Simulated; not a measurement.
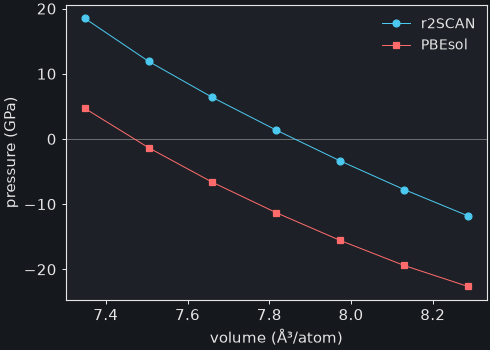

Method: plane-wave DFT, collinear spins; energies at scaled volumes of the given cell, shape and fractions fixed, counted from the fit's minimum, third-order Birch-Murnaghan fit. All runs: collinear spin.

- k mesh: 10×10×9
- occupations: Fermi–Dirac
- smearing width: 0.05 eV
- potentials: built-in PAW

**Figure.** Pressure against volume, with one curve for each functional, for CrB₂ (space group P6/mmm).

Settings that differ: r2SCAN: density cutoff 2000 eV, wave cutoff 500 eV; PBEsol: density cutoff 1680 eV, wave cutoff 420 eV.

The fitted equilibrium volumes, smallest first, are PBEsol 7.469, r2SCAN 7.860 Å³/atom. The fitted bulk moduli, smallest first, are r2SCAN 241.5, PBEsol 274.6 GPa. For r2SCAN, the pressure falls from 18.53 GPa at volume 7.3483 Å³/atom to −11.79 GPa at 8.2864 Å³/atom, and changes sign near 7.86 Å³/atom. For PBEsol, the pressure falls from 4.72 GPa at volume 7.3483 Å³/atom to −22.62 GPa at 8.2864 Å³/atom, and changes sign near 7.47 Å³/atom.

Limits of the calculation: state may lie high (r2SCAN); the atomic fractions, and in a volume scan the shape, are frozen while scaling, which makes layered, chain and framework solids too stiff.

Wall times with 3 atoms in the input: PBEsol single point (7 runs), 3.7 to 5.7 s each; r2SCAN single point (7 runs), 7.1 to 10 s each; PBEsol equation of state, 31 s; r2SCAN equation of state, 60 s. They ran on 2 threads of Intel Xeon at 2.7 GHz. The times give a sense of scale, and aren't a controlled comparison. The hosts were shared with other jobs. The program was a development build.
